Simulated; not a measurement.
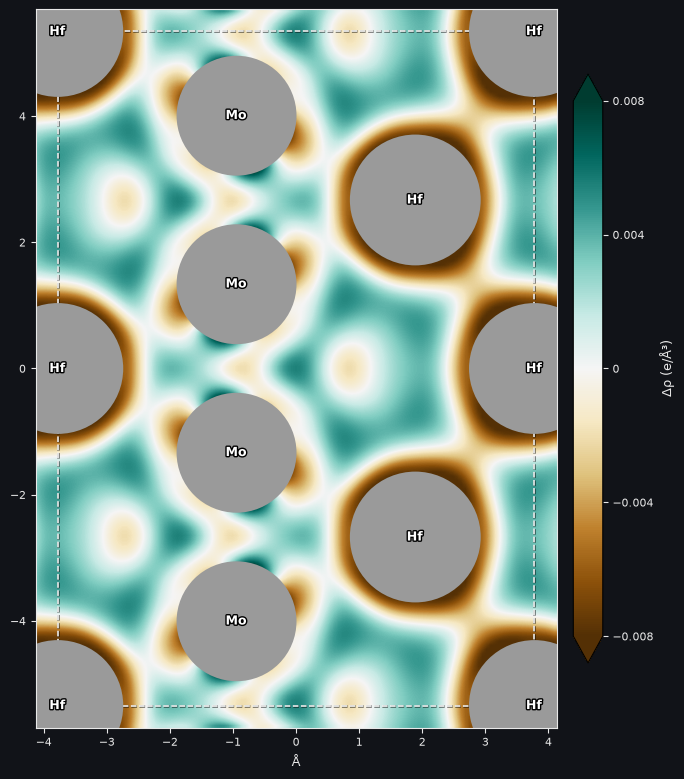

HfMo$_{2}$: difference of two self-consistent densities at the same geometry, ρ(r2SCAN) − ρ(PBE), on the (101) plane of the conventional cell. Grey discs cover the cores, where the PAW densities can't be compared. Cores are masked to 1.0 Å (Hf) and 1.0 Å (Mo).

Space group Fd-3m.

Both runs: unnamed code, scalar-relativistic, plane waves and PAW, same cutoff, k-points and PAW files (made with PBE).

How does the change of level move the electrons?

Answer. Against PBE, and outside the masked cores, the largest gain, 0.006 e/Å³, lies 1.6 Å from a molybdenum nucleus, and the largest loss lies at the edge of the masked core of Hf.
- Bader charges are Hf +1.26 and Mo −0.63 e with PBE and Hf +1.41 and Mo −0.70 e with r2SCAN. Among metals such charges hang on how the charge between the atoms is shared out.
- At this volume the pressure is 1 GPa with PBE and −1 GPa with r2SCAN.

Run times: of two timed runs behind this (inputs of 6 atoms), the shorter took 27 s of wall time and the longer 28 s, on 2 threads of Intel Xeon at 2.7 GHz. The hosts were shared, so the times are rough. The program was a development build.
